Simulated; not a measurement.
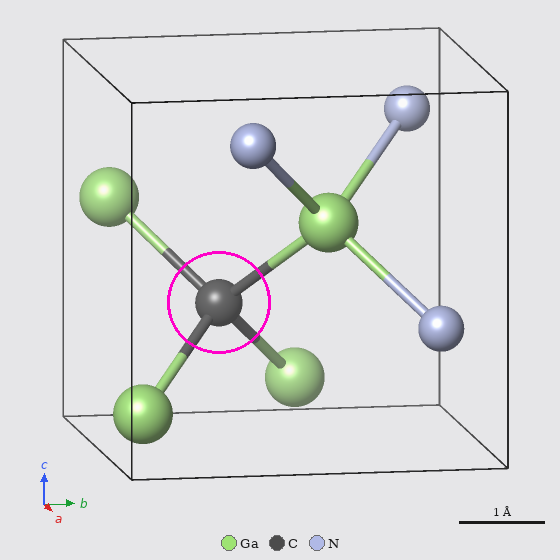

A ball-and-stick rendering, viewed slightly off an axis. Atoms at the boundary of the supercell (the box) are drawn once for each face, edge or corner they touch. The host is GaN, in a cell of 8 sites, and the cell carries a charge of -1. A ring marks the defect's site.

> What imperfection does the supercell contain?

Carbon on a nitrogen site (a substitutional impurity). It is bonded to four Ga in a tetrahedral arrangement at about 1.9 Å.

The atoms were relaxed in the host's cell with the program, DFT PBE, scalar-relativistic, plane waves, PAW.

Cost: the PBE relaxation behind this (8 atoms in its input) took 2 s of wall time on 4 threads of Arm Neoverse V2, with a peak memory of 0.37 GiB. The machine was shared, and the program was a development build.
